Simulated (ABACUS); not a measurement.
# VO₂: 7 runs along one coordinate

System: VO₂ (P4₂/mnm, 6 atoms in the cell).
Method: Kohn-Sham DFT of a periodic cell, PBE, PseudoDojo NC SR 0.4.1 PBE standard, spin-polarised (ABACUS 3.10.1).

The 7 runs differ only in the geometry, by an even scaling of the cell at fixed fractional positions. The structure derives from a Materials Project entry.

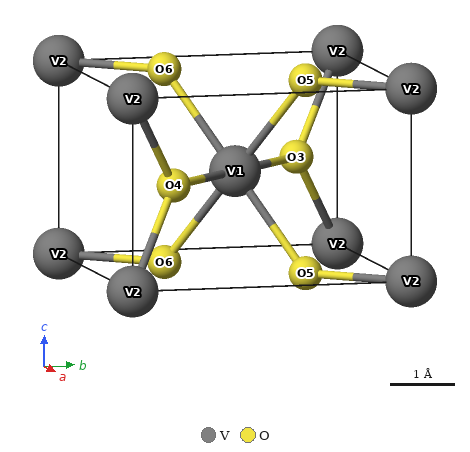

Figure 1. The structure of run 4 (ball-and-stick view of the cell of the calculation, seen slightly off an axis; atoms are numbered from 1 in the order of the input).

## The input of run 4
```
INPUT_PARAMETERS
suffix              VO2
calculation         scf
basis_type          pw
pseudo_dir          ./
symmetry            1
dft_functional      pbe
ecutwfc             84
pseudo_rcut         10
nspin               2
nbands              32
ks_solver           dav
smearing_method     fd
smearing_sigma      0.00367493
scf_thr             1e-08
scf_nmax            100
mixing_type         broyden
mixing_beta         0.4
cal_force           1
cal_stress          1
kpar                4
```

## File STRU of run 4
```
ATOMIC_SPECIES
V 50.9415 V.upf
O 15.9990 O.upf

LATTICE_CONSTANT
1.8897261246

LATTICE_VECTORS
4.5072020454 0.0000000000 0.0000000000
0.0000000000 4.5072020454 0.0000000000
0.0000000000 0.0000000000 3.0444500000

ATOMIC_POSITIONS
Direct

V
0.0
2
0.5000000000 0.5000000000 0.5000000000 1 1 1 mag 2
0.0000000000 0.0000000000 0.0000000000 1 1 1 mag 2

O
0.0
4
0.2003580000 0.7996420000 0.5000000000 1 1 1 mag 0
0.7996420000 0.2003580000 0.5000000000 1 1 1 mag 0
0.7003580000 0.7003580000 0.0000000000 1 1 1 mag 0
0.2996420000 0.2996420000 0.0000000000 1 1 1 mag 0
```

## File KPT of run 4
```
K_POINTS
0
Gamma
6 6 9 0 0 0
```

Command:
```bash
OMP_NUM_THREADS=1 mpirun -np 4 abacus > log
```

Run 5 differs from it as follows:
```diff
-4.5072020454 0.0000000000 0.0000000000
-0.0000000000 4.5072020454 0.0000000000
-0.0000000000 0.0000000000 3.0444500000
+4.5370519355 0.0000000000 0.0000000000
+0.0000000000 4.5370519355 0.0000000000
+0.0000000000 0.0000000000 3.0646125081
```

## Results, with one run withheld

```csv
run,volume per atom (Å³),"free energy per atom, from the lowest run given (meV)",pressure (GPa)
1,9.689,2.85,4.85
2,9.896,0.00,−0.44
3,10.102,3.58,−5.15
4,10.308,12.90,−9.36
5,10.514,?,?
6,10.720,46.36,−16.46
7,10.926,69.42,−19.43
```

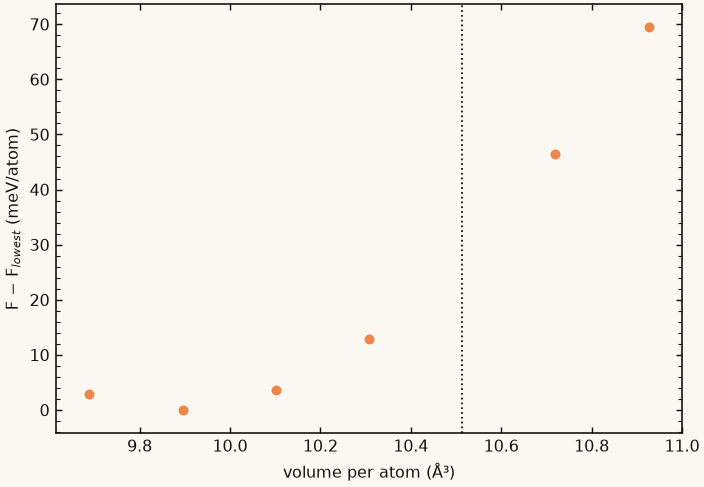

Figure 2. Free energy per atom of the runs given; the dotted line marks run 5.

What should run 5 give?

A cubic polynomial in V^(−2/3) (the Birch–Murnaghan form), fitted to the 6 runs given, misses them by at most 0.01 meV per atom. With x = V^(−2/3) − 0.21181 Å⁻², it reads F = 10.174 − 3785 x + 3.4887e+05 x² + 3.9853e+05 x³ (meV per atom). At run 5 it gives 27.35 meV per atom, and the run itself gives 27.37. The slope of the fit gives a pressure −dF/dV of −13.07 GPa there, and the run prints −13.12 GPa. The fit has its minimum at 9.880 Å³ per atom, where V d²F/dV² gives 242 GPa. Cell shape and fractional positions are held, so this is the stiffness under even scaling; the relaxed bulk modulus wasn't computed.

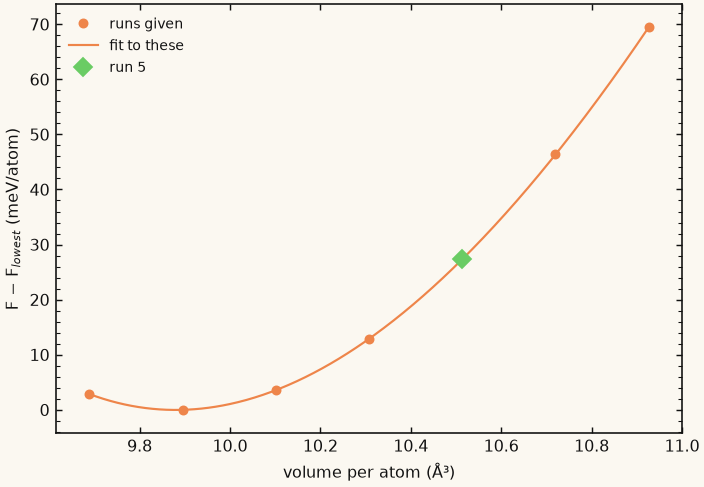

Figure 3. The fit and the withheld run.

## Some lines of the output (run 5)
```
[...]
 E_Fermi        0.7125685471         9.6949924556
 E_Fermi        0.7144677841         9.7208329017
 E_Fermi        0.7201884770         9.7986669213
 E_Fermi        0.7187360975         9.7789062846
 E_Fermi        0.7187975720         9.7797426872
 E_Fermi        0.7197283336         9.7924063491
 E_Fermi        0.7197882451         9.7932214866
 E_Fermi        0.7197823529         9.7931413190
 E_KS(sigma->0) -427.9148996314      -5822.0808940850
 E_Fermi        0.7198266169         9.7937435621
 final etot is -5822.1045368 eV
 EFERMI = 9.7937435621 eV
 TOTAL-PRESSURE: -131.174756 KBAR
 !FINAL_ETOT_IS -5822.1045368390450676 eV
```

Timing: 7 timed runs behind this (PBE equation of state; inputs of 6 atoms) needed 41 to 60 s of wall time each (median 46 s), on 4 MPI ranks of AMD EPYC 9R45 (Zen 5). The hosts were shared with other jobs.
